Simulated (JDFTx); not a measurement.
## A series of single points on Rb

System: Rb (Im-3m, 1 atom in the cell).
Method: Kohn-Sham DFT of a periodic cell, PBE, PseudoDojo-SR-PBE-0.5-standard, no spin polarisation (JDFTx 1.7.0 (patched build)).

The 7 runs differ only in the geometry, by an even scaling of the cell at fixed fractional positions. The structure derives from an entry of the Crystallography Open Database.

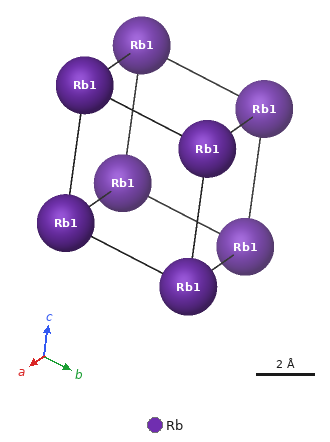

Figure 1. The structure of run 4 (spheres-only view of the cell of the calculation, seen slightly off an axis; atoms are numbered from 1 in the order of the input).

## Input of run 4
```
lattice \
   -5.2959574643     5.2959574643     5.2959574643 \
    5.2959574643    -5.2959574643     5.2959574643 \
    5.2959574643     5.2959574643    -5.2959574643
coords-type Lattice
ion Rb     0.0000000000     0.0000000000     0.0000000000 1

ion-species pseudo/Rb.upf
elec-cutoff 23
elec-ex-corr gga-PBE
kpoint-folding 7 7 7
elec-smearing Fermi 0.0018374661
elec-n-bands 10
electronic-SCF nIterations 100 energyDiffThreshold 1e-08
electronic-minimize nIterations 30 energyDiffThreshold 1e-7
forces-output-coords Cartesian

dump-name run.$VAR
dump End Ecomponents EigStats BandEigs Kpoints Forces Stress
```

Command:
```bash
jdftx -c 1 -i Rb.in -o Rb.out
```

Lattice vectors (Å) and fractional positions of run 4:
```
  -2.802500    2.802500    2.802500
   2.802500   -2.802500    2.802500
   2.802500    2.802500   -2.802500
Rb  0.000000  0.000000  0.000000
```

Run 6 differs from it as follows:
```diff
-   -5.2959574643     5.2959574643     5.2959574643 \
-    5.2959574643    -5.2959574643     5.2959574643 \
-    5.2959574643     5.2959574643    -5.2959574643
+   -5.3656491071     5.3656491071     5.3656491071 \
+    5.3656491071    -5.3656491071     5.3656491071 \
+    5.3656491071     5.3656491071    -5.3656491071
```

## Results, with one run withheld

```csv
run,volume per atom (Å³),"free energy per atom, from the lowest run given (meV)",pressure (GPa)
1,82.761,7.24,0.29
2,84.522,4.24,0.21
3,86.283,2.09,0.14
4,88.043,0.70,0.07
5,89.804,0.00,0.01
6,91.565,?,?
7,93.326,0.42,−0.09
```

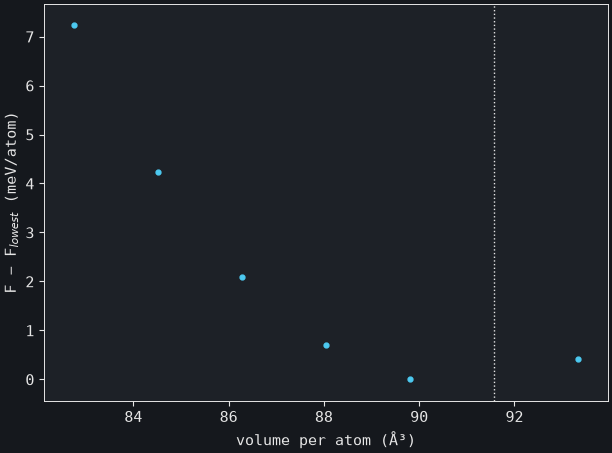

Figure 2. Free energy per atom of the runs given; the dotted line marks run 6.

What should run 6 give?

A cubic polynomial in V^(−2/3) (the Birch–Murnaghan form), fitted to the 6 runs given, misses them by under 0.01 meV per atom. With x = V^(−2/3) − 0.05080 Å⁻², it reads F = 1.1691 + 1925.4 x + 7.2303e+05 x² + 8.3984e+05 x³ (meV per atom). At run 6 it gives −0.07 meV per atom, and the run itself gives −0.08. The slope of the fit gives a pressure −dF/dV of −0.02 GPa there, and the run prints −0.04 GPa. The fit has its minimum at 90.897 Å³ per atom, where V d²F/dV² gives 2.76 GPa: the bulk modulus at this level, since symmetry fixes the shape and the positions.

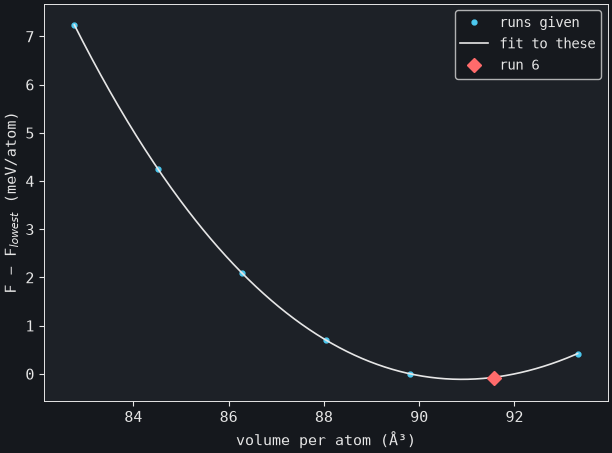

Figure 3. The fit and the withheld run.

## Some lines of the output (run 6)
```
[...]
unit cell volume = 617.912
     Etot =      -24.2915439411980252
        F =      -24.2918369906918024
	HOMO-LUMO gap: +0.005738
	Optical gap  : +0.045319 at state 3 ( [ +0.000000 +0.000000 +0.428571 ] spin 0 )
```

Notes on the run: WARNING: large normalization error in atomic orbital 2s (integral: 0.975321).

Time and hardware: 7 timed runs behind this (PBE equation of state) took 20 to 37 s of wall time each (median 21 s), on one thread of Arm Neoverse V1. The hosts were shared, so the times are rough.
